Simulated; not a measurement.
**Rb2SnH12N6: field-gradient calculation (part 2 of 2)**

Continued. System: Rb2SnH12N6 (21 atoms in the cell). Method: DFT, PBE, plane waves, PAW, no spin polarisation; cutoff 420 eV, 5×5×5 k-mesh, Methfessel–Paxton smearing of 5 eV. The structure derives from a Materials Project entry. Some settings of this run were made unusual or wrong on purpose.

Geometry of the input (Å; fractional positions):
```
6.7930  0.0000  0.0000
-3.3965  5.8829  0.0000
0.0000  0.0000  5.7173
Rb 0.6667  0.3333  0.7950
Rb 0.3333  0.6667  0.2050
Sn 0.0000  0.0000  0.0000
H  0.2654  0.4151  0.7831
H  0.1498  0.7346  0.7831
H  0.5849  0.8502  0.7831
H  0.7346  0.5849  0.2169
H  0.8502  0.2654  0.2169
H  0.4151  0.1498  0.2169
H  0.0546  0.2550  0.6111
H  0.2004  0.9454  0.6111
H  0.7450  0.7996  0.6111
H  0.9454  0.7450  0.3889
H  0.7996  0.0546  0.3889
H  0.2550  0.2004  0.3889
N  0.0923  0.3055  0.7823
N  0.2132  0.9077  0.7823
N  0.6945  0.7868  0.7823
N  0.9077  0.6945  0.2177
N  0.7868  0.0923  0.2177
N  0.3055  0.2132  0.2177
```

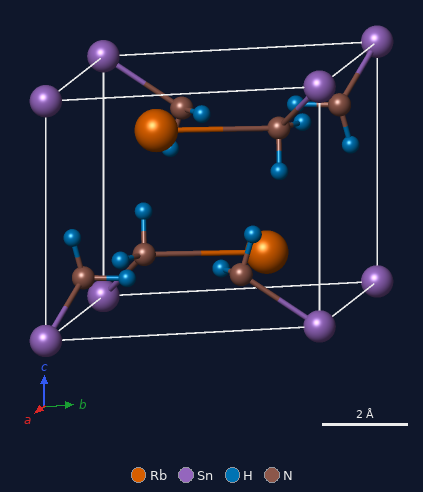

*The structure as given in the input (ball-and-stick view of the cell of the calculation, seen slightly off an axis).*

**Output, continued**
```
--- PAW observables at the nuclei: V_zz in 10²¹ V/m², potentials from the cell's mean, atoms counted from 1 ---
  atom   1  Rb V_zz =    +5.257956   η = 0.0000   by run symmetry: allowed   C_q = +16.9728 MHz
            electrostatic potential = -5303.022247 V   contact ρ = 361974.158743 e/Å³
  atom   2  Rb V_zz =    +5.257956   η = 0.0000   by run symmetry: allowed   C_q = +16.9728 MHz
            electrostatic potential = -5303.022247 V   contact ρ = 361974.158743 e/Å³
  atom   3  Sn V_zz =    -1.706805   η = 0.0000   by run symmetry: allowed   C_q = +5.4477 MHz
            electrostatic potential = -8166.866384 V   contact ρ = 1236315.081871 e/Å³
  atom   4  H  V_zz =    +3.421391   η = 0.0809   by run symmetry: allowed   C_q = +0.2364 MHz
            electrostatic potential = -38.144867 V   contact ρ = 3.193592 e/Å³
  atom   5  H  V_zz =    +3.421391   η = 0.0809   by run symmetry: allowed   C_q = +0.2364 MHz
            electrostatic potential = -38.144867 V   contact ρ = 3.193592 e/Å³
  atom   6  H  V_zz =    +3.421391   η = 0.0809   by run symmetry: allowed   C_q = +0.2364 MHz
            electrostatic potential = -38.144867 V   contact ρ = 3.193592 e/Å³
  atom   7  H  V_zz =    +3.421391   η = 0.0809   by run symmetry: allowed   C_q = +0.2364 MHz
            electrostatic potential = -38.144867 V   contact ρ = 3.193592 e/Å³
  atom   8  H  V_zz =    +3.421391   η = 0.0809   by run symmetry: allowed   C_q = +0.2364 MHz
            electrostatic potential = -38.144867 V   contact ρ = 3.193592 e/Å³
  atom   9  H  V_zz =    +3.421391   η = 0.0809   by run symmetry: allowed   C_q = +0.2364 MHz
            electrostatic potential = -38.144867 V   contact ρ = 3.193592 e/Å³
  atom  10  H  V_zz =    +3.529028   η = 0.0876   by run symmetry: allowed   C_q = +0.2439 MHz
            electrostatic potential = -38.161473 V   contact ρ = 3.214525 e/Å³
  atom  11  H  V_zz =    +3.529028   η = 0.0876   by run symmetry: allowed   C_q = +0.2439 MHz
            electrostatic potential = -38.161473 V   contact ρ = 3.214525 e/Å³
  atom  12  H  V_zz =    +3.529028   η = 0.0876   by run symmetry: allowed   C_q = +0.2439 MHz
            electrostatic potential = -38.161473 V   contact ρ = 3.214525 e/Å³
  atom  13  H  V_zz =    +3.529028   η = 0.0876   by run symmetry: allowed   C_q = +0.2439 MHz
            electrostatic potential = -38.161473 V   contact ρ = 3.214525 e/Å³
  atom  14  H  V_zz =    +3.529028   η = 0.0876   by run symmetry: allowed   C_q = +0.2439 MHz
            electrostatic potential = -38.161473 V   contact ρ = 3.214525 e/Å³
  atom  15  H  V_zz =    +3.529028   η = 0.0876   by run symmetry: allowed   C_q = +0.2439 MHz
            electrostatic potential = -38.161473 V   contact ρ = 3.214525 e/Å³
  atom  16  N  V_zz =    -4.277434   η = 0.9888   by run symmetry: allowed   C_q = -2.1141 MHz
            electrostatic potential = -511.049231 V   contact ρ = 1414.611521 e/Å³
  atom  17  N  V_zz =    -4.277434   η = 0.9888   by run symmetry: allowed   C_q = -2.1141 MHz
            electrostatic potential = -511.049231 V   contact ρ = 1414.611521 e/Å³
  atom  18  N  V_zz =    -4.277434   η = 0.9888   by run symmetry: allowed   C_q = -2.1141 MHz
            electrostatic potential = -511.049231 V   contact ρ = 1414.611521 e/Å³
  atom  19  N  V_zz =    -4.277434   η = 0.9888   by run symmetry: allowed   C_q = -2.1141 MHz
            electrostatic potential = -511.049231 V   contact ρ = 1414.611521 e/Å³
  atom  20  N  V_zz =    -4.277434   η = 0.9888   by run symmetry: allowed   C_q = -2.1141 MHz
            electrostatic potential = -511.049231 V   contact ρ = 1414.611521 e/Å³
  atom  21  N  V_zz =    -4.277434   η = 0.9888   by run symmetry: allowed   C_q = -2.1141 MHz
            electrostatic potential = -511.049231 V   contact ρ = 1414.611521 e/Å³
--- Band table (eV; the first three rows and the last of 23) ---
  k-point 0: bands = ["-22.8371", "-22.8249", "-16.6679", "-16.6679", "-16.5078", "-16.4961", "-16.4961", "-12.5204", "-11.8221", "-11.8221", "-11.7649", "-11.3221", "-11.3221", "-7.0906", "-7.0038", "-7.0038", "-6.9705", "-6.8957", "-6.8957", "-3.6587", "-3.4174", "-2.8901", "-2.8901", "-2.8173", "-2.4589", "-2.4589", "-0.6114", "-0.6114", "0.4092", "0.9187", "0.9187", "1.8704", "1.9455", "2.5342", "2.5342", "2.8541", "2.8541", "5.4425", "8.0481", "8.2880", "8.8488", "8.8488", "8.8811", "8.8811", "9.6079", "9.6079", "9.8744", "10.2182", "10.9148", "11.2721", "11.2721", "11.5546", "12.4119", "12.4119", "12.4890", "12.4890", "12.7672", "13.0993", "13.0993", "13.3822", "14.3326", "14.7516", "14.7516", "14.9925", "14.9925", "15.5933", "16.5440", "16.5440", "16.9313", "17.2037", "17.8989", "17.8989", "17.9146", "17.9146", "18.2004", "18.6173", "18.6173", "18.7161", "19.0503", "19.1597", "19.1597", "19.2033", "19.2033", "19.5083", "19.7559", "20.1420", "20.1420", "20.3388", "20.9012", "21.7982", "21.7982", "22.1751", "22.1751", "23.4186", "23.4186", "23.4634", "23.5262", "23.7758", "23.8460", "23.8460", "24.4119", "24.4393", "24.4393", "25.2310", "25.4366", "25.4366", "25.8480", "26.5774", "26.5774", "26.6512", "27.0086", "27.0086", "27.5228", "28.0770", "28.0770", "28.1411", "28.1411", "28.2018"]
  k-point 1: bands = ["-22.8363", "-22.8253", "-16.6685", "-16.6685", "-16.5075", "-16.4961", "-16.4961", "-12.4623", "-11.8484", "-11.7831", "-11.7831", "-11.3608", "-11.3608", "-7.0688", "-7.0064", "-7.0064", "-6.9761", "-6.9078", "-6.9078", "-3.6356", "-3.4140", "-2.8617", "-2.8617", "-2.7237", "-2.5065", "-2.5065", "-0.5405", "-0.5405", "0.2200", "0.8927", "0.8927", "1.8108", "1.9704", "2.5543", "2.5543", "2.8796", "2.8796", "5.8377", "7.8516", "8.4120", "8.4120", "8.4698", "8.9921", "8.9921", "9.7972", "10.0919", "10.0919", "10.1604", "10.8873", "10.9797", "10.9797", "11.5212", "12.3075", "12.3075", "12.4160", "12.8236", "12.8236", "12.9813", "13.2259", "13.2259", "14.4288", "14.4516", "14.4516", "14.9583", "14.9583", "15.4413", "16.2234", "16.2234", "16.6231", "17.2506", "17.2506", "17.6957", "18.0196", "18.0196", "18.2880", "18.3545", "18.3545", "18.5849", "19.3426", "19.5537", "19.8904", "19.8904", "20.0402", "20.0402", "20.3789", "20.4245", "20.4245", "20.5423", "21.4285", "21.7522", "21.7522", "22.1278", "22.1278", "22.3840", "22.9284", "22.9284", "23.1557", "24.0229", "24.0229", "24.3633", "24.3633", "24.5190", "24.9129", "25.2505", "25.3868", "25.3868", "26.2016", "26.3849", "26.3849", "26.7450", "27.0752", "27.0752", "27.3440", "27.6108", "27.6108", "28.0017", "28.4670", "28.4670"]
  k-point 2: bands = ["-22.8350", "-22.8262", "-16.6695", "-16.6695", "-16.5070", "-16.4962", "-16.4962", "-12.3091", "-12.0415", "-11.6965", "-11.6965", "-11.4468", "-11.4468", "-7.0385", "-7.0074", "-7.0074", "-6.9839", "-6.9301", "-6.9301", "-3.5570", "-3.4179", "-2.7973", "-2.7973", "-2.6004", "-2.6004", "-2.5941", "-0.4186", "-0.4186", "-0.0763", "0.8461", "0.8461", "1.7593", "1.9739", "2.5772", "2.5772", "2.9198", "2.9198", "6.7144", "7.5407", "8.3534", "8.3534", "8.6762", "8.7349", "8.7349", "9.2542", "10.0715", "10.3970", "10.3970", "10.7926", "10.8157", "10.8157", "11.7507", "11.8711", "12.5127", "12.5127", "12.7614", "12.7614", "12.8306", "13.7325", "13.7325", "13.8544", "14.3075", "14.3075", "14.9026", "14.9026", "15.3673", "15.3673", "15.9813", "16.7599", "16.7599", "16.9823", "17.2753", "17.5007", "17.5007", "17.7855", "18.4404", "18.9052", "18.9052", "19.1791", "20.2111", "20.2111", "20.2838", "20.5503", "20.5503", "20.5816", "21.1534", "21.1534", "21.3353", "21.7806", "21.7806", "21.8571", "22.6510", "22.6510", "23.3430", "23.3485", "23.3485", "23.6149", "23.6309", "23.6309", "24.1404", "24.1404", "24.7780", "25.0552", "25.0552", "25.2226", "25.4129", "25.6662", "25.6662", "25.9470", "26.1853", "26.6293", "26.6293", "27.4059", "27.4059", "27.4447", "27.6678", "28.1310", "28.1310"]
  k-point 22: bands = ["-22.8317", "-22.8295", "-16.6690", "-16.6686", "-16.5075", "-16.4960", "-16.4960", "-12.3941", "-11.8994", "-11.8405", "-11.7352", "-11.4386", "-11.3693", "-7.0327", "-7.0107", "-6.9272", "-6.8947", "-6.8816", "-6.8759", "-3.5788", "-3.1403", "-3.0247", "-2.9680", "-2.6538", "-2.6091", "-2.4845", "-0.6537", "-0.5560", "0.3039", "0.7566", "0.8252", "1.4981", "1.8000", "2.1676", "2.3926", "2.6953", "2.7643", "7.5003", "7.6688", "8.2539", "8.4882", "9.3693", "9.5423", "10.0008", "10.0311", "10.3136", "10.4316", "10.5603", "10.7319", "11.1488", "11.1999", "11.4450", "11.5710", "11.8528", "12.3438", "12.5540", "12.6452", "12.7978", "13.0846", "13.5483", "13.8741", "14.2978", "14.4108", "14.5612", "14.6828", "14.9143", "15.0499", "15.4418", "15.9100", "16.6226", "16.8685", "17.1582", "17.5817", "17.8572", "18.0066", "18.1262", "18.3764", "18.7556", "19.0857", "19.3592", "19.5486", "20.0330", "20.2242", "20.3470", "20.5205", "20.5906", "20.8686", "21.3464", "21.7454", "21.9437", "22.4913", "22.5691", "22.7625", "23.1389", "23.4614", "23.7466", "24.1002", "24.2071", "24.4379", "24.5674", "24.7070", "25.0202", "25.3087", "25.5327", "25.8261", "26.1064", "26.1393", "26.4252", "26.7822", "26.9807", "27.2051", "27.3285", "27.4565", "27.7706", "27.8925", "28.1409", "28.2925", "28.4765"]
--- Löwdin populations: 21 sites ---
  site symbol       q [e]
     0     Rb      8.2878
     1     Rb      8.2878
     2     Sn     12.7098
     3      H      0.7665
     4      H      0.7665
     5      H      0.7665
     6      H      0.7665
     7      H      0.7665
     8      H      0.7665
     9      H      0.7728
    10      H      0.7728
    11      H      0.7728
    12      H      0.7728
    13      H      0.7728
    14      H      0.7728
    15      N      5.9033
    16      N      5.9033
    17      N      5.9033
    18      N      5.9033
    19      N      5.9033
    20      N      5.9033
  spilling = 0.000794 (of n_electrons = 74.000000)
```

**File populations.tsv**
```
# site	symbol	l	j	q
# orbitals = lowdin
# n_electrons = 74.000000
# spilling = 0.000794
0	Rb	0_4S	-	1.981719
0	Rb	0_5S	-	0.320388
0	Rb	1_4P	-	5.985667
1	Rb	0_4S	-	1.981719
1	Rb	0_5S	-	0.320388
1	Rb	1_4P	-	5.985667
2	Sn	0_5S	-	1.116726
2	Sn	1_5P	-	1.599633
2	Sn	2_4D	-	9.993433
3	H	0_1S	-	0.766528
4	H	0_1S	-	0.766528
5	H	0_1S	-	0.766528
6	H	0_1S	-	0.766528
7	H	0_1S	-	0.766528
8	H	0_1S	-	0.766528
9	H	0_1S	-	0.772815
10	H	0_1S	-	0.772815
11	H	0_1S	-	0.772815
12	H	0_1S	-	0.772815
13	H	0_1S	-	0.772815
14	H	0_1S	-	0.772815
15	N	0_2S	-	1.478820
15	N	1_2P	-	4.424490
16	N	0_2S	-	1.478820
16	N	1_2P	-	4.424490
17	N	0_2S	-	1.478820
17	N	1_2P	-	4.424490
18	N	0_2S	-	1.478820
18	N	1_2P	-	4.424490
19	N	0_2S	-	1.478820
19	N	1_2P	-	4.424490
20	N	0_2S	-	1.478820
20	N	1_2P	-	4.424490
```

**What the run reported**

```json
{"quantity": "outcome", "value": "converged"}
{"quantity": "space group (tolerance 0.01 Å)", "value": "P-3 (147)"}
{"quantity": "electrons treated", "value": "74"}
{"quantity": "free energy", "value": "−15052.0758 eV"}
{"quantity": "Fermi energy", "value": "5.538 eV"}
{"quantity": "pressure", "value": "−0.66 GPa"}
{"quantity": "field gradient V_zz (10²¹ V/m²)", "value": "Rb 5.26, Rb 5.26, Sn −1.71, H 3.42, H 3.42, H 3.42, H 3.42, H 3.42 (the first 8 of 21 sites)"}
{"quantity": "largest force (length of the vector)", "value": "0.313 eV/Å"}
{"quantity": "hardware", "value": "1 thread of Intel Xeon @ 2.50GHz (Skylake/Cascade Lake), 64 GiB of memory available, shared host"}
{"quantity": "wall time", "value": "45 s"}
{"quantity": "peak memory", "value": "0.95 GiB"}
```

**Diagnosis**

The input was spoiled on purpose: a smearing of electronvolts (`scf.occupations`). So wide a smearing fills empty bands and washes out gaps and moments. The program still converged; that alone doesn't make its numbers results for the intended system. The program warns: the field gradients leave out spin–orbit coupling.
